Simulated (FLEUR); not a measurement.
**La2O3: 7 runs along one coordinate**

System: La2O3 (5 atoms in the cell).
Method: Kohn-Sham DFT of a periodic cell, PBE, all-electron, no spin polarisation (FLEUR MaX-R8.1 (later development tree)).

The 7 runs differ only in the geometry, by an even scaling of the cell at fixed fractional positions. The structure derives from a Materials Project entry.

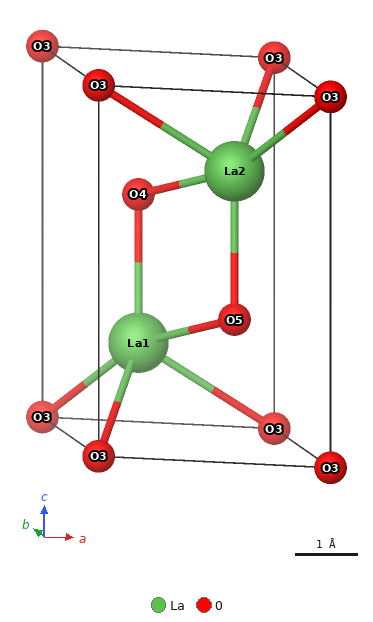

Figure 1. The structure of run 4 (ball-and-stick view of the cell of the calculation, seen slightly off an axis; atoms are numbered from 1 in the order of the input). An atom can appear more than once, as a periodic image.

### Input of run 4
```
<?xml version="1.0" encoding="UTF-8" standalone="no"?>
<fleurInput fleurInputVersion="0.39">
   <comment>
      La2O3                                                                                               
   </comment>
   <calculationSetup>
      <cutoffs Kmax="4.56" Gmax="14.1" GmaxXC="14.1" numbands="0"/>
      <scfLoop itmax="60" minDistance="0.00001" maxIterBroyd="15" imix="Anderson" alpha="0.05" precondParam="0.0" spinf="2.0" sdNocoIR="T"/>
      <coreElectrons ctail="T" frcor="F" kcrel="0" coretail_lmax="0"/>
      <xcFunctional name="pbe" relativisticCorrections="F"/>
      <magnetism jspins="1"/>
      <soc l_soc="F" theta="0.0" phi="0.0" spav="F"/>
      <expertModes spex="0" secvar="F"/>
      <geometryOptimization l_f="T" forcealpha="1.0" forcemix="BFGS" epsdisp="0.0005" epsforce="0.0002"/>
      <ldaU l_linMix="F" mixParam="0.05" spinf="1.0"/>
   </calculationSetup>
   <cell>
      <bzIntegration valenceElectrons="40.0" mode="hist" fermiSmearingEnergy="0.00183747">
         <kPointListSelection listName="default-1"/>
         <!-- k-points included here -->
         <xi:include xmlns:xi="http://www.w3.org/2001/XInclude" href="kpts.xml"> </xi:include>
      </bzIntegration>
      <!-- symmetry operations included here -->
      <xi:include xmlns:xi="http://www.w3.org/2001/XInclude" href="sym.xml"> </xi:include>
      <bulkLattice scale="1.0">
         <bravaisMatrix>
            <row-1>    7.4280936460563511     0.0000000000000000     0.0000000000000000</row-1>
            <row-2>   -3.7140468230281756     6.4329177992087994     0.0000000000000000</row-2>
            <row-3>    0.0000000000000000     0.0000000000000000    11.5499182390849278</row-3>
         </bravaisMatrix>
      </bulkLattice>
   </cell>
   <atomSpecies>
      <species name="Lanthanum (La)" element="La" atomicNumber="57">
         <mtSphere radius="2.43" gridPoints="829" logIncrement="0.016"/>
         <atomicCutoffs lmax="10" lnonsphr="10"/>
         <electronConfig flipSpins="F">
            <coreConfig>(1s1/2) (2s1/2) (2p1/2) (2p3/2) (3s1/2) (3p1/2) (3p3/2) (4s1/2) (3d3/2) (3d5/2) (4p1/2) (4p3/2) (4d3/2) (4d5/2)</coreConfig>
            <valenceConfig>(5s1/2) (5p1/2) (5p3/2) (6s1/2) (5d3/2) (5d5/2)</valenceConfig>
            <stateOccupation state="(5d3/2)" spinUp="0.200000" spinDown="0.200000"/>
            <stateOccupation state="(5d5/2)" spinUp="0.300000" spinDown="0.300000"/>
         </electronConfig>
         <energyParameters s="6" p="5" d="5" f="4"/>
         <lo type="SCLO" l="0" n="5" eDeriv="0"/>
         <lo type="HELO" l="1" n="6" eDeriv="0"/>
         <lo type="HELO" l="1" n="6" eDeriv="1"/>
         <lo type="SCLO" l="2" n="5" eDeriv="2"/>
         <lo type="SCLO" l="3" n="4" eDeriv="2"/>
      </species>
      <species name="Oxygen (O)" element="O" atomicNumber="8">
         <mtSphere radius="1.58" gridPoints="539" logIncrement="0.02"/>
         <atomicCutoffs lmax="8" lnonsphr="8"/>
         <electronConfig flipSpins="F">
            <coreConfig>(1s1/2)</coreConfig>
            <valenceConfig>(2s1/2) (2p1/2) (2p3/2)</valenceConfig>
            <stateOccupation state="(2p1/2)" spinUp="0.666667" spinDown="0.666667"/>
            <stateOccupation state="(2p3/2)" spinUp="1.333333" spinDown="1.333333"/>
         </electronConfig>
         <energyParameters s="2" p="2" d="3" f="4"/>
         <lo type="SCLO" l="0" n="2" eDeriv="2"/>
         <lo type="SCLO" l="1" n="2" eDeriv="2"/>
         <lo type="SCLO" l="2" n="3" eDeriv="2"/>
      </species>
   </atomSpecies>
   <atomGroups>
      <atomGroup species="Lanthanum (La)">
         <relPos label="                   1">1.000/3.000 -1.000/3.000 .2462356800</relPos>
         <relPos label="                   2">-1.000/3.000 1.000/3.000 -.2462356800</relPos>
         <force calculate="T" relaxXYZ="TTT"/>
      </atomGroup>
      <atomGroup species="Oxygen (O)">
         <relPos label="                   3">.0000000000 .0000000000 .0000000000</relPos>
         <force calculate="T" relaxXYZ="TTT"/>
      </atomGroup>
      <atomGroup species="Oxygen (O)">
         <relPos label="                   4">1.000/3.000 -1.000/3.000 -.3541093500</relPos>
         <relPos label="                   5">-1.000/3.000 1.000/3.000 .3541093500</relPos>
         <force calculate="T" relaxXYZ="TTT"/>
      </atomGroup>
   </atomGroups>
   <output dos="F" band="F" slice="F">
      <checks vchk="F" cdinf="F"/>
      <bandDOS minEnergy="-.5*Htr" maxEnergy="0.5*Htr" sigma="0.015" storeEVData="T"/>
      <vacuumDOS vacdos="F" integ="F" star="F" nstars="0" locx1="0.0" locy1="0.0" locx2="0.0" locy2="0.0" nstm="0" tworkf="0.0"/>
      <unfoldingBand unfoldBand="F" supercellX="1" supercellY="1" supercellZ="1"/>
      <plotting iplot="0" polar="F">
         <plot TwoD="T" vec1="  1.0  0.0  0.0" vec2="  0.0  1.0  0.0" vec3="  0.0  0.0  1.0" zero="  0.0  0.0  0.0" file="plot"/>
      </plotting>
      <chargeDensitySlicing numkpt="0" minEigenval="0.0" maxEigenval="0.0" nnne="0" pallst="F"/>
      <specialOutput eonly="F"/>
      <moessbauerParams electricFieldGradient="T" isomerShift="T" coreHyperfine="T" valenceHyperfine="T"/>
      <magneticCircularDichroism mcd="F" energyLo="-10.0" energyUp="0.0"/>
   </output>
  <!-- We include the file relax.xml here to enable relaxations (see documentation) -->
  <xi:include xmlns:xi="http://www.w3.org/2001/XInclude" href="relax.xml"> <xi:fallback/> </xi:include>
</fleurInput>
```

Command:
```bash
inpgen -f crystal.txt -profile fastHighL; mpirun -n 4 fleur_MPI -pe_per_kpt 1
```

Lattice vectors (Å) and fractional positions of run 4:
```
   3.930778    0.000000    0.000000
  -1.965389    3.404153    0.000000
   0.000000    0.000000    6.111954
La  0.333333  0.666667  0.246236
La  0.666667  0.333333  0.753764
O   0.000000  0.000000  0.000000
O   0.333333  0.666667  0.645891
O   0.666667  0.333333  0.354109
```

Run 3 has the same physical settings and fractional positions; its lattice vectors (Å) are:
```
   3.904396    0.000000    0.000000
  -1.952198    3.381306    0.000000
   0.000000    0.000000    6.070932
```

### Results, with one run withheld

| run | volume per atom (Å³) | free energy per atom, from the lowest run given (meV) | gap on the mesh (eV) |
| --- | --- | --- | --- |
| 1 | 15.375 | 40.89 | 3.92 |
| 2 | 15.703 | 20.88 | 3.91 |
| 3 | 16.030 | ? | ? |
| 4 | 16.357 | 1.17 | 3.87 |
| 5 | 16.684 | 0.00 | 3.85 |
| 6 | 17.011 | 3.86 | 3.82 |
| 7 | 17.338 | 12.35 | 3.78 |

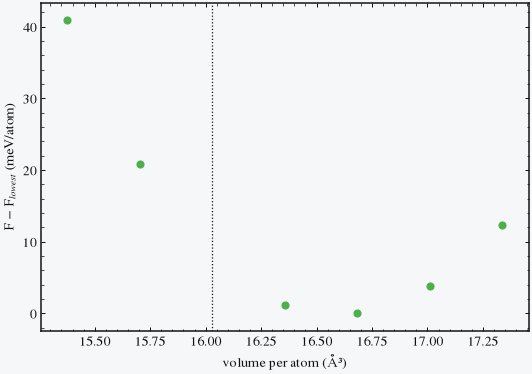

Figure 2. Free energy per atom of the runs given; the dotted line marks run 3.

Fit the runs given and predict run 3.

A cubic polynomial in V^(−2/3) (the Birch–Murnaghan form), fitted to the 6 runs given, misses them by at most 0.03 meV per atom. With x = V^(−2/3) − 0.15500 Å⁻², it reads F = 0.81664 + 1623.3 x + 6.3933e+05 x² + 6.076e+05 x³ (meV per atom). At run 3 it gives 7.91 meV per atom, and the run itself gives 7.88. The fit has its minimum at 16.591 Å³ per atom, where V d²F/dV² gives 129 GPa. Cell shape and fractional positions are held, so this is the stiffness under even scaling; the relaxed bulk modulus wasn't computed. The gap on the mesh goes, without turning, from 3.92 eV in run 1 to 3.78 eV in run 7; run 3 has 3.89 eV. These are gaps of this functional on this mesh, which can miss the band edges; they aren't the measured gap.

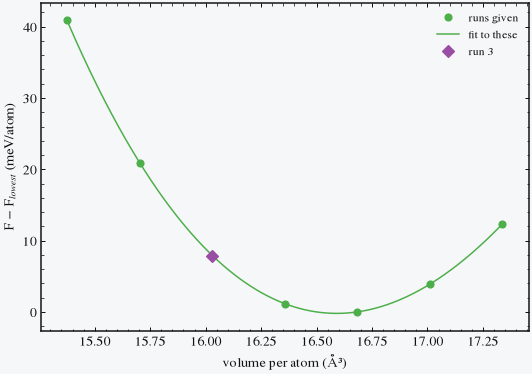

Figure 3. The fit and the withheld run.

### Output (run 3)
```
Welcome to FLEUR        (www.flapw.de)
      MaX-Release 8.1          (www.max-centre.eu)

 ========== k-point set info ==========
 Selected k-point list: default-1
 k-point list type: mesh
 8 x 8 x 5
 Number of k points: 40

 ------------Calculation Setup---------------------------
 Number of MPI-tasks      :            4
 Number of PE/node        :            4
 Number of OMP-threads    :            1
 Using exactly            1  PE per kpt
 k-points in parallel     :            4
 Using exactly            1  PE per kpt
 Using exactly            1  PE per kpt
 Using exactly            1  PE per kpt
 pe's per k-point         :            1
 No of k-point loops      :           10
 Eigenvalue solver        :       lapack
 Number of basis functions:         1074
 Approximate size of matrices (H+S) per k-point:         0.017 GB
 --------------------------------------------------------

 Iteration:     1   Distance:      23.47863581 me/bohr^3

 Iteration:     2   Distance:      19.41075350 me/bohr^3

 Iteration:     3   Distance:       6.42549938 me/bohr^3

 Iteration:     4   Distance:       7.59472658 me/bohr^3

 Iteration:     5   Distance:       2.57861929 me/bohr^3

 Iteration:     6   Distance:       1.42488437 me/bohr^3

 Iteration:     7   Distance:       1.19531409 me/bohr^3

 Iteration:     8   Distance:       0.30688680 me/bohr^3

 Iteration:     9   Distance:       0.28434656 me/bohr^3

 Iteration:    10   Distance:       0.04144758 me/bohr^3

 Iteration:    11   Distance:       0.05106217 me/bohr^3

 Iteration:    12   Distance:       0.00777185 me/bohr^3

 Iteration:    13   Distance:       0.00710310 me/bohr^3

 Iteration:    14   Distance:       0.00353874 me/bohr^3

 Iteration:    15   Distance:       0.00053471 me/bohr^3

 Iteration:    16   Distance:       0.00046890 me/bohr^3

 Iteration:    17   Distance:       0.00033012 me/bohr^3

 Iteration:    18   Distance:       0.00005965 me/bohr^3

 Iteration:    19   Distance:       0.00003597 me/bohr^3

 Iteration:    20   Distance:       0.00000970 me/bohr^3

 ********************************************************************
 Run finished successfully
 Stop message:
   all done
 ********************************************************************
```

Wall-clock times with 5 atoms in the input: PBE equation of state (6 runs), 83 s to 1.8 min each; PBE single point, 2 min. They ran on 4 MPI ranks of Arm Neoverse V2. The times give a sense of scale, and aren't a controlled comparison. The hosts were shared with other jobs.
